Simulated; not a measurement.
One cell, run at 6 values of the plane-wave cutoff (density cutoff scaled with it).
System: Sc (P-1, 1 atom in the cell).
Method: DFT PBEsol, scalar-relativistic, plane waves, PAW; 12×12×10 k-mesh, Gaussian smearing of 0.1 eV.
ΔE is the free energy less its value at the largest setting, 600 eV.
Dashed lines or grey bands mark the tolerance: 1 meV/atom and 0.1 GPa.
The pressure holds the program's Pulay correction for the finite basis; without it, low cutoffs would be much further off.
Values: 200 eV, 250 eV, 300 eV, 350 eV, 420 eV and 600 eV.

> How do the results converge (to 1 meV/atom and 0.1 GPa)?

The free energy is within 1 meV/atom of the largest setting's value from 420 eV on. It is off by 2400 meV/atom at 200 eV, 28 meV/atom at 300 eV and 1.4 meV/atom at 350 eV (always above it). The pressure is within 0.1 GPa of the largest setting's value from 300 eV on. The agreement at 200 eV is by chance. It is −2.61 GPa at 200 eV, −2.73 GPa at 250 eV and −2.56 GPa at 600 eV. The smaller bases give higher energies, which fall towards the limit as the basis grows.

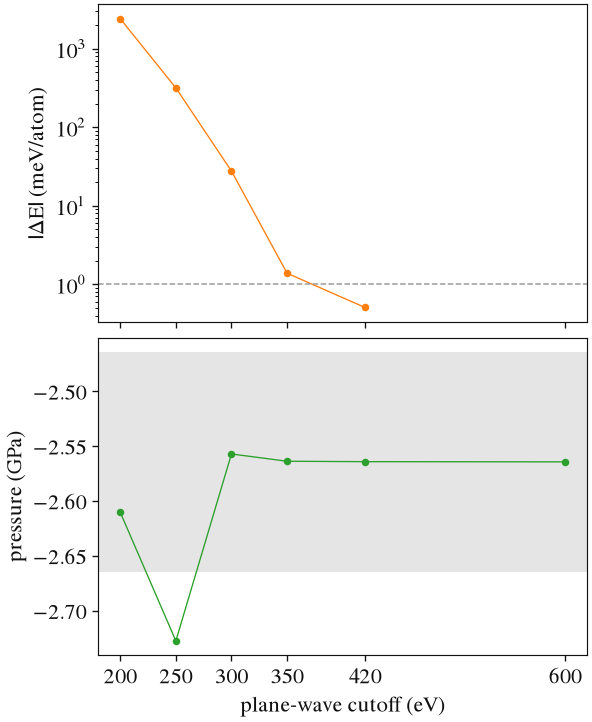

Time and hardware: 6 timed runs behind this (PBEsol single point) took 0.91 to 2.6 s of wall time each (median 1.3 s), on 2 threads (processor not recorded). The program was a development build.
